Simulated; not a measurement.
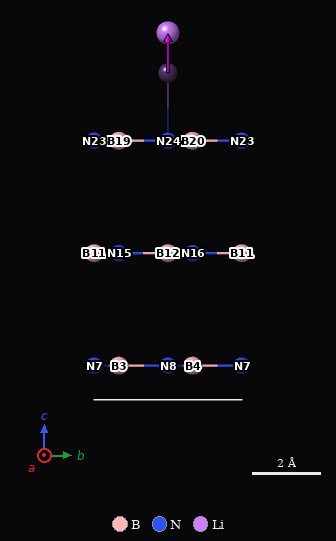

This is a constrained relaxation of a slab of composition LiB12N12 (cut from the P6_3/mmc phase). The starting structure is drawn faded, the final one solid; purple arrows show the displacements, at their true length.

Style: ball-and-stick. Shown: the cell of the calculation, outlined in the plane, without the vacuum (origin shifted), along the a axis.

Case: Li over the place (1/3, 2/3) of the surface cell, its height relaxed. The slab is the (0 0 1) face of BN with Li on it. 24 atoms are held fixed.

Theory: DFT PBE+D3(BJ), scalar-relativistic, plane waves, PAW. Set-up: plane-wave cutoff 420 eV; k-point mesh 6 × 6 × 1; occupations gaussian; smearing width 0.05 eV; collinear spin; dipole correction; atoms relaxed in a fixed cell; force threshold 0.02 eV/Å; at most 25 steps.

Describe the change and its energy.

Answer. The energy falls by 0.709 eV per cell of the calculation in 9 geometry steps. The largest force component left free by the constraints goes from 0.89 to 0.0018 eV/Å. The Li atom moves most: 1.18 Å along the normal (+c). B and N stay in place. The cell doesn't change. Near-neighbour distances that change, for instance: Li–N 2.000 → 3.177 Å. Near contacts open, among them: Li–N (2.00 → 3.18 Å). The program noted that the starting moments weren't kept.

Limits of the set-up: the periodic images lie only 5.0 Å apart, so the values are limited by the cell's size.

Time and hardware: the PBE+D3(BJ) relaxation behind this (25 atoms in its input) took 4 min (wall time) on 4 threads of Arm Neoverse V1, with a peak memory of 1.5 GiB. The command was `dft run input.yaml --threads 4 --pin off --max-ram 10240MiB --backend cpu --events-out ev --progress --plain --runs-dir out`. The host was shared, so the time is rough. The program was a development build.
